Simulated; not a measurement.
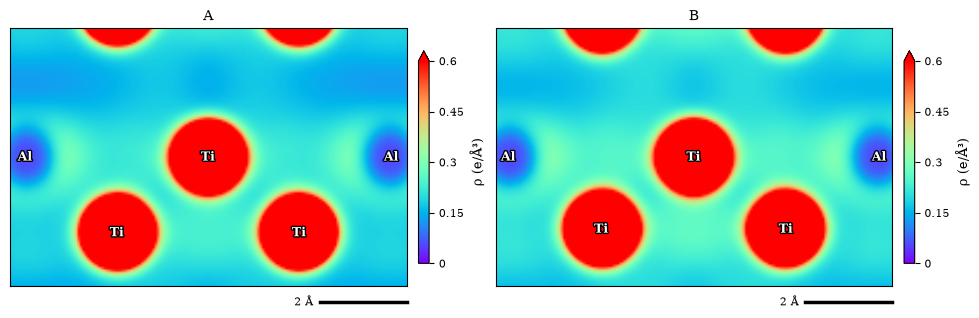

Ti₃Al. The valence electron density of two cells that differ in size and shape, on the (110) plane of each (indices in the axes of the calculation cell), at one length scale and on one colour scale: A has 16.6 Å³ an atom and B 15.3.

Space group P-6m2; a point of a scan over the structure, not its minimum; a structure from a database of computed crystals, not necessarily the ambient phase; computed without spin polarisation; PAW files of the earlier set (soft_1).

All numbers below come from DFT PBEsol, scalar-relativistic, plane waves, PAW.

Core electrons are frozen (PAW), and the valence fields are smoothed inside the atomic spheres.

The larger cell:

```
CELL_PARAMETERS angstrom
3.01497 0.00000 0.00000
-1.50748 2.61104 0.00000
0.00000 0.00000 8.42834
ATOMIC_POSITIONS crystal
Ti 0.66667 0.33333 0.00000
Ti 0.33333 0.66667 0.75117
Ti 0.33333 0.66667 0.24883
Al 0.66667 0.33333 0.50000
```

The smaller cell: a = 2.874 Å, b = 2.874 Å, c = 8.535 Å, α = 90.00°, β = 90.00°, γ = 120.00°.

**What changes from the larger cell to the smaller?**

From the larger cell to the smaller, Ti–Al goes from 2.74 to 2.71 Å, and the density at its midpoint from 0.23 to 0.24 e/Å³; Ti–Ti goes from 2.73 to 2.70 Å, and the density at its midpoint from 0.22 to 0.23 e/Å³; the pressure goes from 1.5 to 12 GPa.

Run times: of two timed runs behind this (PBEsol single point; inputs of 4 atoms), the shorter needed 30 s of wall time and the longer 32 s, on 2 threads of Arm Neoverse N1. Launch command: `dft run input.yaml --threads 2 --pin off --max-ram 4096MiB --backend cpu --events-out ev --progress --plain --runs-dir out`. The hosts were shared, so the times are rough. The program was a development build.
